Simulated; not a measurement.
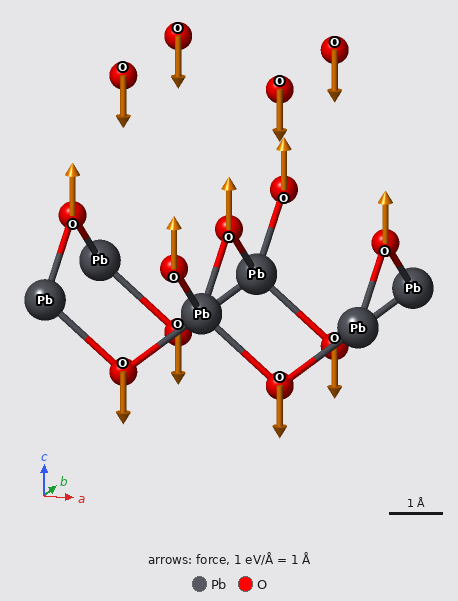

Starting geometry of solid PbO2 (a generated structure, set up in P4_2/nmc) (coarse preliminary run) with the computed forces as orange arrows. A ball-and-stick model of the atoms within 4.2 Å of the atom that moves most (axes of the cell of the calculation), seen slightly off an axis.

Case: Ge → Pb, S → O on all its sites, cell and atoms relaxed.

Theory: DFT PBE, scalar-relativistic, plane waves, PAW.

Input
```yaml
crystal:
  lattice:
    - [3.1500088243, 0.0, 0.0]
    - [0.0, 3.1500088243, 0.0]
    - [0.0, 0.0, 11.6350338132]
  atoms:
    - { symbol: Pb, position: [0.0, 0.0, 0.5] }
    - { symbol: Pb, position: [0.5, 0.5, 0.0] }
    - { symbol: O, position: [0.0, 0.5, 0.8903888694] }
    - { symbol: O, position: [0.0, 0.5, 0.3903888694] }
    - { symbol: O, position: [0.5, 0.0, 0.6096111306] }
    - { symbol: O, position: [0.5, 0.0, 0.1096111306] }
basis:
  ecutwfc: 420
kpoints:
  mp_grid: { grid: [6, 6, 2] }
hamiltonian:
  xc: pbe
scf:
  occupations: { method: gaussian, width: 0.1 }
output:
  forces: true
  stress: true
  eigenvalues: true
relax:
  adjacent_minimum: "off"
  f_tol: 0.05
  max_steps: 60
  cell: { stress_tol: 0.5 }
```

Run as
```bash
dft run input.yaml --threads 1 --pin off --max-ram 2560MiB --backend cpu --events-out ev --progress --plain --runs-dir out
```

Is this structure relaxed? If not, where do the atoms go?

It isn't relaxed: the largest force vector, on O atoms, is 1.04 eV/Å. The atoms end up moving mostly along the starting forces (cosine between the two patterns 1.00). The energy falls by 518 meV per atom in 16 accepted moves (20 points after the start). Largest force component: 1 eV/Å at the start, 0.0087 eV/Å at the end. Pressure: 15.86 GPa at the start and 0.19 GPa at the end. The line search rejected the trial steps at points 13, 14 of the run, counted from 0. The SCF was repeated twice at an unchanged geometry on a basis and grid sized afresh for the cell, which shifted the energy by 60.3 meV per atom at most. The largest moves relative to the cell, 0.44 Å, are those of O3, O4, O5 and O6. O6 goes along +c. Pb stays in place. The drawn cell changes as follows: a = b 3.150 → 3.770 Å (+19.7 %), c 11.635 → 5.792 Å (−50.2 %); the volume changes by −28.7 %. Some distances before and after: Pb2–O4 4.808 → 2.624 Å, Pb2–O3 2.027 → 2.168 Å. Among the angles between lasting bonds that change: O3–Pb2–O3 102.0° → 120.8°, Pb2–O6–Pb2 102.0° → 120.8°, O3–Pb2–O6 113.3° → 104.1°. The space group stays P4_2/nmc (No. 137).

Run time: the PBE cell relaxation behind this (6 atoms in its input) took 3.1 min of wall time on one thread of Arm Neoverse N1, with a peak memory of 0.38 GiB. The host was shared with other jobs. The program was a development build.
